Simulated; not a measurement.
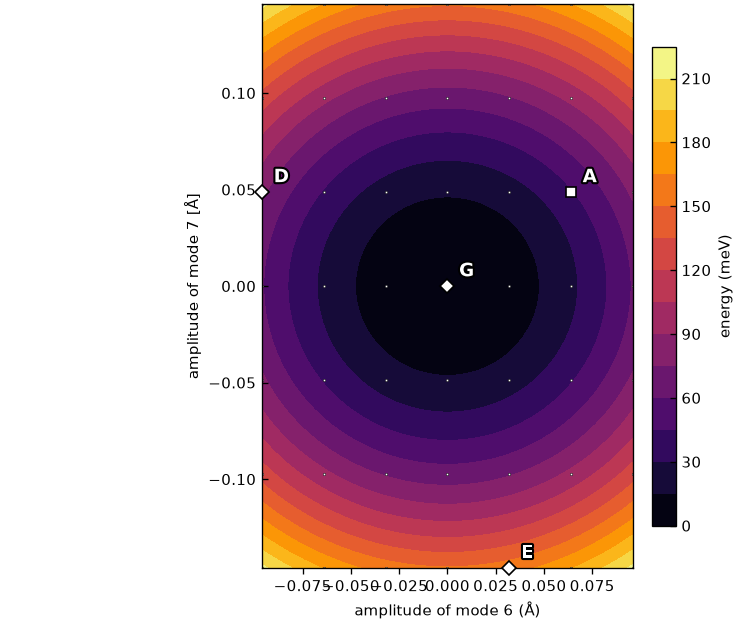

AlCu₃ (Pm-3m, No. 221; 4 atoms in the cell). The energy is mapped over two normal modes frozen in (zone-centre modes of the 4-atom cell of this scan). The first coordinate is: amplitude of mode 6 (168 cm⁻¹), largest displacement; the second: amplitude of mode 7 (203 cm⁻¹), largest displacement. Nothing is relaxed (the cell and all other modes fixed). The scan uses a 7 × 7 grid; 16 points were computed and 33 follow by symmetry. Points are written as (first, second). All energies are given in meV per cell relative to the lowest grid point. Method: DFT LDA, scalar-relativistic, plane waves, PAW. Settings: cutoff 520 eV, k-mesh 12×12×12, gaussian smearing 0.15 eV, no spin polarisation.

Drawn: filled contours, dots at the grid points, lettered points. Between grid points the surface is interpolated.

Question: Is A the lowest point of the computed grid?

Answer: No. A lies 44 meV above the lowest grid point, which is at (0.000 Å, 0.000 Å).

Question: Rank the lettered points by energy, lowest first.

Answer: G (0 meV), A (44 meV), D (78 meV), E (158 meV).

PAW datasets: the set soft_1.

Time and hardware: the run behind this (4 atoms in its input) took 14 min on 2 threads of Arm Neoverse V1. The command was `dft run input.yaml --threads 2 --pin off --max-ram 4096MiB --backend cpu --events-out ev --progress --plain --runs-dir out`. The host was shared with other jobs. The program was a development build.
